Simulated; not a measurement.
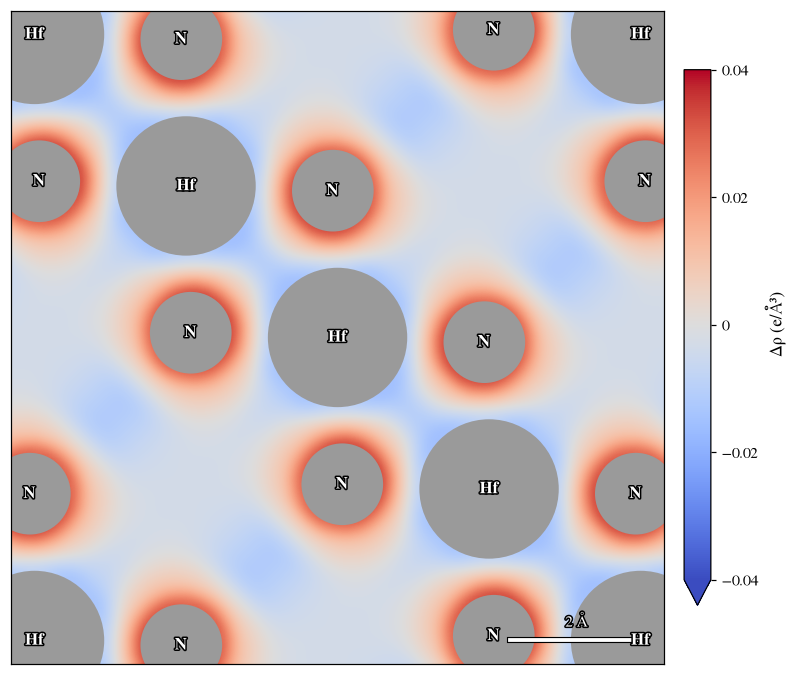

Hf$_{3}$N$_{4}$: difference of two self-consistent densities at the same geometry, ρ(r2SCAN) − ρ(PBEsol), on the (010) plane of the conventional cell. Grey discs cover the cores, where the PAW densities can't be compared. Cores are masked to 1.0 Å (Hf) and 0.6 Å (N).

Space group Fd-3m. The cell comes from a database of computed structures, not from a measurement.

Both runs: unnamed code, scalar-relativistic, plane waves and PAW, same cutoff, k-points and PAW files (made with PBE).

> What differs between the two levels of theory?

Against PBEsol, and outside the masked cores, the largest gain lies at the edge of the masked core of N, and the largest loss lies at the edge of the masked core of Hf.
Bader charges are Hf +2.31 and N −1.73 e with PBEsol and Hf +2.44 and N −1.83 e with r2SCAN.
At this volume the pressure is −1 GPa with PBEsol and 2 GPa with r2SCAN.
The gap on the mesh is 0.79 eV with PBEsol and 1.27 eV with r2SCAN.

Run times: of two timed runs behind this (inputs of 14 atoms), the shorter took 28 s of wall time and the longer 32 s, on 4 threads of Intel Xeon 6975P-C (Granite Rapids). The hosts were shared, and the program was a development build.
